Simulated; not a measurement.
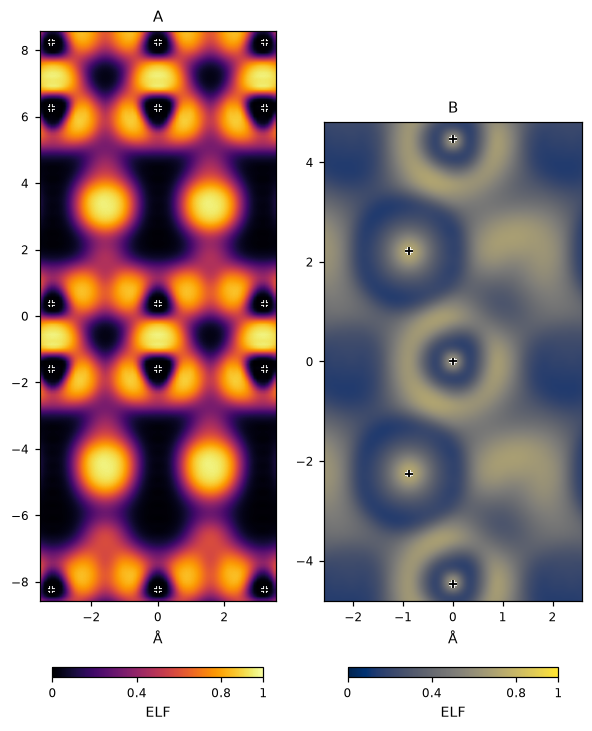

The electron localisation function of 2 systems, each on a plane through atoms (crosses mark nuclei in the plane).

Method: DFT r2SCAN, scalar-relativistic, plane waves, PAW.

System 1: SiNi, the (100) plane of the conventional cell. Space group P2₁3; computed without spin polarisation.

```cif
data_structure
_symmetry_space_group_name_H-M 'P 1'
_symmetry_Int_Tables_number 1
_cell_length_a 4.4648
_cell_length_b 4.4648
_cell_length_c 4.4648
_cell_angle_alpha 90.000
_cell_angle_beta 90.000
_cell_angle_gamma 90.000
_cell_volume 89.00
loop_
_atom_site_label
_atom_site_type_symbol
_atom_site_fract_x
_atom_site_fract_y
_atom_site_fract_z
_atom_site_occupancy
Si1 Si 0.84692 0.84692 0.84692 1
Si2 Si 0.65308 0.15308 0.34692 1
Si3 Si 0.34692 0.65308 0.15308 1
Si4 Si 0.15308 0.34692 0.65308 1
Ni1 Ni 0.14873 0.14873 0.14873 1
Ni2 Ni 0.35127 0.85127 0.64873 1
Ni3 Ni 0.64873 0.35127 0.85127 1
Ni4 Ni 0.85127 0.64873 0.35127 1
```

System 2: BP, the (010) plane of the conventional cell. Space group P3m1; not relaxed (largest force 1.7 eV/Å); computed pressure about −3 GPa in this cell.

```cif
data_structure
_symmetry_space_group_name_H-M 'P 1'
_symmetry_Int_Tables_number 1
_cell_length_a 3.2089
_cell_length_b 3.2089
_cell_length_c 16.4701
_cell_angle_alpha 90.000
_cell_angle_beta 90.000
_cell_angle_gamma 120.000
_cell_volume 146.87
loop_
_atom_site_label
_atom_site_type_symbol
_atom_site_fract_x
_atom_site_fract_y
_atom_site_fract_z
_atom_site_occupancy
B1 B 0.33333 0.66667 0.05962 1
B2 B 0.00000 0.00000 0.85501 1
B3 B 0.66667 0.33333 0.21870 1
B4 B 0.33333 0.66667 0.53685 1
B5 B 0.00000 0.00000 0.37778 1
B6 B 0.66667 0.33333 0.69593 1
P1 P 0.33333 0.66667 0.41755 1
P2 P 0.00000 0.00000 0.25847 1
P3 P 0.66667 0.33333 0.57662 1
P4 P 0.33333 0.66667 0.89478 1
P5 P 0.00000 0.00000 0.73570 1
P6 P 0.66667 0.33333 0.09939 1
```

> Which map belongs to which system?

Panel A is system 2, BP: the plane holds B and P. B–P (1.97 Å): the ELF peaks at about 0.95 between the atoms, as expected for a shared electron pair. Panel B is system 1, SiNi: the plane holds Si and Ni. Si–Ni (2.38 Å): the ELF peaks at about 0.65 in the valence shell of Si, 0.9 Å from its nucleus, and is about 0.45 at the midpoint.

Run times: of two timed runs behind this (r2SCAN single point; inputs of 8 to 12 atoms), the shorter needed 34 s of wall time and the longer 2.7 min, on 2 threads of Arm Neoverse V2 or Intel Xeon at 2.5 GHz (Skylake/Cascade Lake). Launch command: `dft run input.yaml --threads 2 --pin off --max-ram 5120MiB --backend cpu --events-out ev --progress --plain --runs-dir out`. The hosts were shared with other jobs. The program was a development build.
